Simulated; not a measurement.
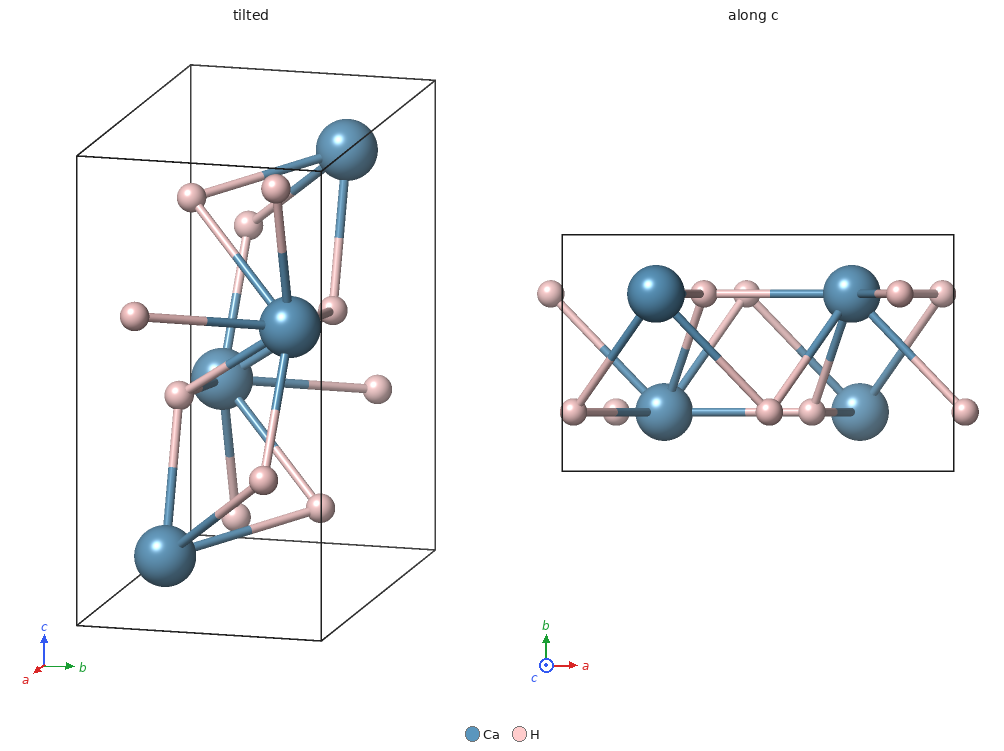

Drawn in the ball-and-stick manner and seen slightly off an axis and along the c axis. The conventional unit cell is outlined; an atom on or near a face, edge or corner is repeated at each equivalent position. Cell: a = 6.00 Å, b = 3.62 Å, c = 6.86 Å, α = 90.00°, β = 90.00°, γ = 90.00°.

About the cell: it is a measured structure from the Crystallography Open Database, scaled to 101.3 % of the listed volume, and it is unrelaxed. It went into a calculation with the program.

**In words:**

The stoichiometry is CaH$_{2}$. It is primitive orthorhombic, space group Pnma (No. 62). Counting shared atoms by their share gives 4 Ca, 8 H, or 12 atoms. Ca is linked to nine H at about 2.3 to 2.7 Å. H takes two kinds of site: 4c with four Ca in a distorted tetrahedral arrangement at about 2.3 Å; 4c with five Ca at about 2.4 to 2.7 Å. The bonds build a three-dimensional framework.

The numbers come from DFT, PAW plane waves, r2SCAN, using an energy cutoff of 500 eV, k-points on a 5×7×4 grid, Fermi-Dirac smearing of 0.022 eV, no spin polarisation.

**Classify it as metallic or gapped, with the value.**

An insulator at this level, with a gap of 3.58 eV on the k-mesh.

**How charged are the atoms, by the Bader scheme?**

Ca +1.49 e; H -0.75 e.

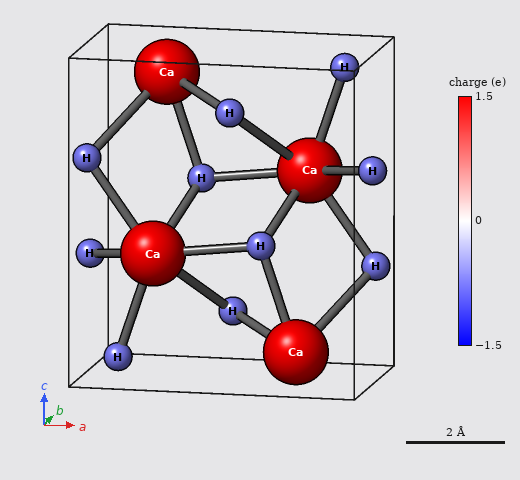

The atoms coloured by those charges. The run's cell of 12 atoms is drawn.

**Is this an equilibrium geometry for the method given?**

No. The largest force is 0.09 eV/Å, on H. The pressure is -2.2 GPa, so the cell would contract.

Time and hardware: the run behind this (12 atoms in its input) needed 84 s (wall time) on one thread (processor not recorded). The program was a development build.
